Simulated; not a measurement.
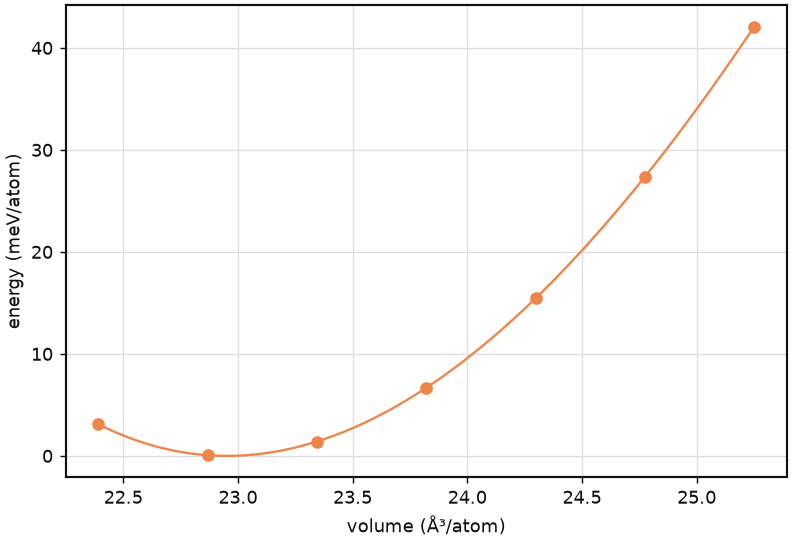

The plot gives the computed energy against volume.

How it was computed, with an electronic-structure code: all-electron LAPW DFT, no spin polarisation; energies at scaled volumes of the given cell, shape and fractions fixed, counted from the fit's minimum, third-order Birch-Murnaghan fit. Level: r2SCAN.

Question: For which of these solids was it computed?
A. CuCl₂, I4/mmm (No. 139)
B. P, Cmce (No. 64)
C. InAs, Fm-3m (No. 225)
D. W, Im-3m (No. 229)

Answer: C, InAs: energy from 0.09 meV/atom to 42.06 meV/atom, V0 22.95 Å³/atom, B0 69.5 GPa. The others give: P, energy from 0.36 meV/atom to 25.93 meV/atom, V0 20.63 Å³/atom, B0 77 GPa; CuCl₂, energy from 0.23 meV/atom to 16.01 meV/atom, V0 45.94 Å³/atom, B0 24 GPa; W, energy from 0.36 meV/atom to 73.03 meV/atom, V0 15.93 Å³/atom, B0 318 GPa.

For CuCl₂, limits of the calculation: the atomic fractions, and in a volume scan the shape, are frozen while scaling, which makes layered, chain and framework solids too stiff.

For P, limits of the calculation: the atomic fractions, and in a volume scan the shape, are frozen while scaling, which makes layered, chain and framework solids too stiff.

Time and hardware: 4 timed runs behind this (r2SCAN equation of state) took 37 s to 6.1 min of wall time each, on 1 to 2 threads of AMD EPYC 7R43 (Zen 3) or AMD EPYC 9B45 (Zen 5). The hosts were shared with other jobs. The program was a development build.
